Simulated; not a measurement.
## SnSe: one change and its effect

System: SnSe (P4/nmm, 4 atoms in the cell).
Method of run A: DFT, PBE, PAW with the program's default frozen-core files, scalar-relativistic, no spin polarisation.

The structure derives from a Materials Project entry. Its volume is 0.94 times that of the source entry. Text and figures count atoms from 1; the logs count them from 0 in places.

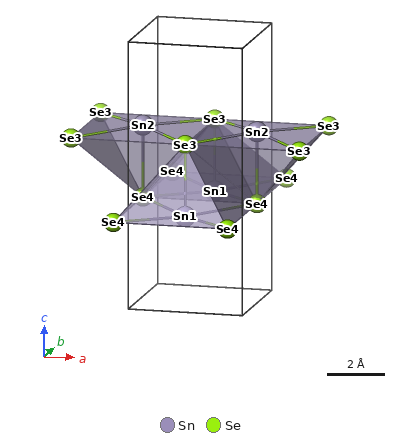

**Figure 1.** The structure as given in the input (polyhedral view of the cell of the calculation, with the vacuum cut short, seen slightly off an axis; polyhedra are completed across the faces of the cell; atoms are numbered from 1 in the order of the input).

### The input, run A
```yaml
crystal:
  lattice:
    - [4.197847211, 0.0, 0.0]
    - [0.0, 4.197847211, 0.0]
    - [0.0, 0.0, 10.7663293357]
  atoms:
    - { symbol: Sn, position: [0.5, 0.0, 0.37222911] }
    - { symbol: Sn, position: [0.0, 0.5, 0.62777089] }
    - { symbol: Se, position: [0.5, 0.0, 0.61603949] }
    - { symbol: Se, position: [0.0, 0.5, 0.38396051] }
kpoints:
  mp_grid: { grid: [6, 6, 3] }
scf:
  occupations: { method: fermi_dirac, width: 0.02 }
hamiltonian:
  xc: pbe
  pseudopotentials: { kind: paw }
output:
  forces: true
  stress: true
  efg: { contact_densities: true }
relax:
  f_tol: 0.005
  max_steps: 80
  cell: {}
```

Command:
```bash
dft run input.yaml --threads 1 --pin off --max-ram 3072MiB --backend cpu --events-out ev --progress --plain --runs-dir out
```

Hardware: 1 thread of Intel Xeon @ 2.50GHz (Skylake/Cascade Lake), 189 GiB of memory available, shared host.

### Output, shortened to warnings, some set-up lines, iterations and results (run A)
```
Basis set: ecut = 420 eV, 3679 PW (Γ), exchange–correlation on 60×60×144 points (8 copies of the dense FFT grid, shifted against one another)
Symmetry: 16 space group operations
k-points: 20 of 108
Initial density: superposition of atomic densities (neutral atoms: chi_scale 0, normalization atom), corrected by the library's trained network
[...]
SCF iter   1: F=—  HF=-22988.026774 eV  |F-HF|=—  |Δ(HF+E_count)|=         —  Δρ=1.12e-3  dr2=8.24e-3  ethr=1.77e-3  ⟨swp⟩=7.5  Hψ=3117  notcnv=0
SCF iter   2: F=—  HF=-22988.024345 eV  |F-HF|=—  |Δ(HF+E_count)|=   2.43e-3  Δρ=6.68e-4  dr2=2.19e-3  ethr=1.37e-5  ⟨swp⟩=3.0  Hψ=1465  notcnv=0  defer=32
SCF iter   3: F=—  HF=-22988.024201 eV  |F-HF|=—  |Δ(HF+E_count)|=   1.44e-4  Δρ=3.40e-4  dr2=1.88e-4  ethr=3.64e-6  ⟨swp⟩=2.0  Hψ=1374  notcnv=0  defer=32
SCF iter   4: F=—  HF=-22988.024080 eV  |F-HF|=—  |Δ(HF+E_count)|=   1.21e-4  Δρ=1.39e-4  dr2=3.07e-5  ethr=3.13e-7  ⟨swp⟩=2.0  Hψ=1310  notcnv=0  defer=32
SCF iter   5: F=—  HF=-22988.024087 eV  |F-HF|=—  |Δ(HF+E_count)|=   6.93e-6  Δρ=7.32e-5  dr2=1.40e-5  ethr=5.12e-8  ⟨swp⟩=3.1  Hψ=1712  notcnv=0  defer=32
[... 40 lines ...]
SCF iter   6: F=—  HF=-22988.160009 eV  |F-HF|=—  |Δ(HF+E_count)|=   4.04e-7  Δρ=2.47e-7  dr2=3.17e-10  ethr=5.35e-12  ⟨swp⟩=2.1  Hψ=885  notcnv=0
SCF iter   7: F=—  HF=-22988.160009 eV  |F-HF|=—  |Δ(HF+E_count)|=   1.16e-9  Δρ=9.62e-8  dr2=4.00e-11  ethr=1.00e-12  ⟨swp⟩=5.2  Hψ=2754  notcnv=0
SCF iter   8: F=-22988.160009 eV  HF=-22988.160009 eV  |F-HF|=1.82e-11  |Δ(HF+E_count)|=  3.17e-10  Δρ=3.40e-8  dr2=4.60e-12  ethr=1.00e-12  ⟨swp⟩=4.2  Hψ=2193  notcnv=0
SCF 6 converged in 8 iterations: F = -22988.160009 eV  dr2 = 4.60e-12
relax step   6: F+E_penalty+E_count = -22988.16000888 eV  Δ(F+E_penalty+E_count) = -8.672e-4 eV  max|allowed force component| = 1.091e-3 eV/Å  Δτ_max = 0.0000 Å  P = -0.004 …
basis re-selected at this cell: Δ(F+E_penalty+E_count) = -8.672e-4 eV, ΔP = -0.003 GPa vs the last step (what re-selecting the basis moved, of the pressure what is left beyond the Pulay correction that the steps carried, after the strain that the cell walked since its last selection, with what the …
SCF converged after 8 iterations
Free energy (F): -22988.160009 eV
Harris-Foulkes:  -22988.160009 eV  (|F-HF|=1.82e-11)
Internal energy: -22988.160009 eV  (E = F + TS)
E sigma→0 (E₀):  -22988.160009 eV
Fermi energy:    3.288411 eV
--- Per-component energies (eV) ---
  E_band       = -1307.454310
  E_kinetic    = 605.696653
  E_local      = -15584.533788  (includes V_loc(G=0)·N_el)
  E_nonlocal   = -1257.180129
  E_hartree    = 7789.314123
  E_xc         = -974.082357
  E_vxc        = -388.143465  (∫ρ·V_xc dr)
  E_paw        = -12088.593852  (= ΣΔE_a)
  E_vpaw       = -261.920469  (= ΣTr[D̂ρ^β])
  E_aug_tail   = -0.001199  (compensation charges beyond the density's cutoff)
  E_ewald      = -1478.779459
  E_smearing   = -0.000000  (= −TS)
  E_closure    = 0.000000  (closes the sum)
  Σ components = -22988.160009   (vs F -22988.160009, Δ=0.00e0)
--- Forces (eV/Å), atoms counted from 1 ---
  atom   1  Sn    -0.00000000     0.00000000     0.00109149
  atom   2  Sn     0.00000000     0.00000000    -0.00109149
  atom   3  Se     0.00000000     0.00000000    -0.00099711
  atom   4  Se    -0.00000000     0.00000000     0.00099711
  max |Σ_I F_I| component: 0.00e0 eV/Å
--- Stress (GPa, compression-positive) ---
       -0.002325      -0.000000      -0.000000
       -0.000000      -0.002325      -0.000000
       -0.000000      -0.000000      -0.008425
  P = ⅓ Tr σ = -0.0044 GPa (-0.044 kbar)
--- PAW observables at the nuclei: V_zz in 10²¹ V/m², potentials from the cell's mean, atoms counted from 1 ---
  atom   1  Sn V_zz =   -10.825200   η = 0.0000   by run symmetry: allowed
            electrostatic potential = -8164.663130 V   contact ρ = 1236475.711656 e/Å³
  atom   2  Sn V_zz =   -10.825200   η = 0.0000   by run symmetry: allowed
            electrostatic potential = -8164.663130 V   contact ρ = 1236475.711656 e/Å³
  atom   3  Se V_zz =    -1.529354   η = 0.0000   by run symmetry: allowed
            electrostatic potential = -4704.833662 V   contact ρ = 262887.937611 e/Å³
[...]
```

The input of run B differs as follows (lines with − go, lines with + come):
```diff
-  occupations: { method: fermi_dirac, width: 0.02 }
+  occupations: { method: cold, width: 0.001 }
```

How does run B compare with run A?

The energy doesn't change within 0.01 meV per atom. The number of SCF iterations is the same.

### Output, shortened to warnings, some set-up lines, iterations and results (run B)
```
Basis set: ecut = 420 eV, 3679 PW (Γ), exchange–correlation on 60×60×144 points (8 copies of the dense FFT grid, shifted against one another)
Symmetry: 16 space group operations
k-points: 20 of 108
Initial density: superposition of atomic densities (neutral atoms: chi_scale 0, normalization atom), corrected by the library's trained network
[...]
SCF iter   1: F=—  HF=-22988.026772 eV  |F-HF|=—  |Δ(HF+E_count)|=         —  Δρ=1.12e-3  dr2=8.23e-3  ethr=1.77e-3  ⟨swp⟩=7.3  Hψ=3094  notcnv=0
SCF iter   2: F=—  HF=-22988.024345 eV  |F-HF|=—  |Δ(HF+E_count)|=   2.43e-3  S|Δr|=    0.00e0  Δρ=6.67e-4  dr2=2.19e-3  ethr=1.37e-5  ⟨swp⟩=3.2  Hψ=1456  notcnv=0  defer=33
SCF iter   3: F=—  HF=-22988.024204 eV  |F-HF|=—  |Δ(HF+E_count)|=   1.41e-4  S|Δr|=    0.00e0  Δρ=3.42e-4  dr2=1.88e-4  ethr=3.64e-6  ⟨swp⟩=3.0  Hψ=1438  notcnv=0  defer=33
SCF iter   4: F=—  HF=-22988.024081 eV  |F-HF|=—  |Δ(HF+E_count)|=   1.23e-4  S|Δr|=    0.00e0  Δρ=1.39e-4  dr2=3.10e-5  ethr=3.14e-7  ⟨swp⟩=2.9  Hψ=1435  notcnv=0  defer=33
SCF iter   5: F=—  HF=-22988.024087 eV  |F-HF|=—  |Δ(HF+E_count)|=   6.38e-6  S|Δr|=    0.00e0  Δρ=7.30e-5  dr2=1.40e-5  ethr=5.17e-8  ⟨swp⟩=4.1  Hψ=1836  notcnv=0  defer=33
[... 40 lines ...]
SCF iter   6: F=—  HF=-22988.160009 eV  |F-HF|=—  |Δ(HF+E_count)|=   4.55e-7  S|Δr|=    0.00e0  Δρ=2.43e-7  dr2=3.16e-10  ethr=5.50e-12  ⟨swp⟩=2.2  Hψ=982  notcnv=0
SCF iter   7: F=—  HF=-22988.160009 eV  |F-HF|=—  |Δ(HF+E_count)|=   1.41e-9  S|Δr|=    0.00e0  Δρ=9.65e-8  dr2=4.06e-11  ethr=1.00e-12  ⟨swp⟩=5.1  Hψ=2753  notcnv=0
SCF iter   8: F=-22988.160009 eV  HF=-22988.160009 eV  |F-HF|=1.09e-11  |Δ(HF+E_count)|=  2.62e-10  S|Δr|=    0.00e0  Δρ=3.37e-8  dr2=4.68e-12  ethr=1.00e-12  ⟨swp⟩=4.3  …
SCF 6 converged in 8 iterations: F = -22988.160009 eV  dr2 = 4.68e-12
relax step   6: F+E_penalty+E_count = -22988.16000888 eV  Δ(F+E_penalty+E_count) = -8.672e-4 eV  max|allowed force component| = 1.089e-3 eV/Å  Δτ_max = 0.0000 Å  P = -0.004 …
basis re-selected at this cell: Δ(F+E_penalty+E_count) = -8.672e-4 eV, ΔP = -0.003 GPa vs the last step (what re-selecting the basis moved, of the pressure what is left beyond the Pulay correction that the steps carried, after the strain that the cell walked since its last selection, with what the …
SCF converged after 8 iterations
Stability not checked: this state was not tested for a lower state beside it, because cold or Methfessel-Paxton smearing, or corrected tetrahedra, fill the levels in a way that the test cannot read (fill_not_monotonic; see scf.lower_state_search)
Free energy (F): -22988.160009 eV
Harris-Foulkes:  -22988.160009 eV  (|F-HF|=1.09e-11)
Internal energy: -22988.160009 eV  (E = F + TS)
E sigma→0 (E₀):  -22988.160009 eV
Fermi energy:    3.288712 eV
Step filling:    the computed levels leave a gap of 1.5182 eV = 1518.2 smearing widths at the electron count; against every level under it full and every level over it empty, smearing changes F+E_penalty+E_count by +0.00e0 meV and its σ→0 estimate by +0.00e0 meV
--- Per-component energies (eV) ---
  E_band       = -1307.454322
  E_kinetic    = 605.696651
  E_local      = -15584.529390  (includes V_loc(G=0)·N_el)
  E_nonlocal   = -1257.180129
  E_hartree    = 7789.311923
  E_xc         = -974.082357
  E_vxc        = -388.143465  (∫ρ·V_xc dr)
  E_paw        = -12088.593851  (= ΣΔE_a)
  E_vpaw       = -261.920469  (= ΣTr[D̂ρ^β])
  E_aug_tail   = -0.001199  (compensation charges beyond the density's cutoff)
  E_ewald      = -1478.781657
  E_smearing   = -0.000000  (= −TS)
  E_closure    = 0.000000  (closes the sum)
  Σ components = -22988.160009   (vs F -22988.160009, Δ=0.00e0)
--- Forces (eV/Å), atoms counted from 1 ---
  atom   1  Sn     0.00000000     0.00000000     0.00108937
  atom   2  Sn     0.00000000     0.00000000    -0.00108937
  atom   3  Se    -0.00000000     0.00000000    -0.00099814
  atom   4  Se    -0.00000000     0.00000000     0.00099814
  max |Σ_I F_I| component: 2.17e-19 eV/Å
--- Stress (GPa, compression-positive) ---
       -0.002325       0.000000       0.000000
        0.000000      -0.002325       0.000000
        0.000000       0.000000      -0.008423
  P = ⅓ Tr σ = -0.0044 GPa (-0.044 kbar)
--- PAW observables at the nuclei: V_zz in 10²¹ V/m², potentials from the cell's mean, atoms counted from 1 ---
[...]
```

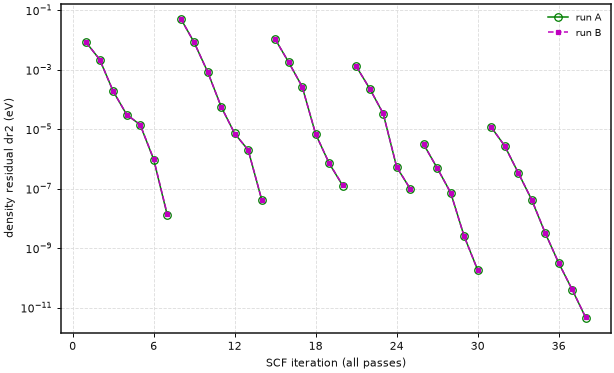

**Figure 2.** Convergence of the two runs: density residual dr2 against the SCF iteration. A break in a curve parts two SCF passes. Run A takes 38 iterations in all, and run B takes 38.

### The two runs side by side

| quantity | run A | run B |
| --- | --- | --- |
| outcome | converged | converged |
| free energy per atom (eV) | −5747.0400 | −5747.0400 |
| pressure (GPa) | 0.00 | 0.00 |
| largest force (eV/Å) | 0.001 | 0.001 |
| SCF iterations | 38 | 38 |
| irreducible k-points | 20 | 20 |
| wall time (shared host) | 1.9 min | 1.9 min |

For both runs: Warnings: the field gradients leave out spin–orbit coupling.
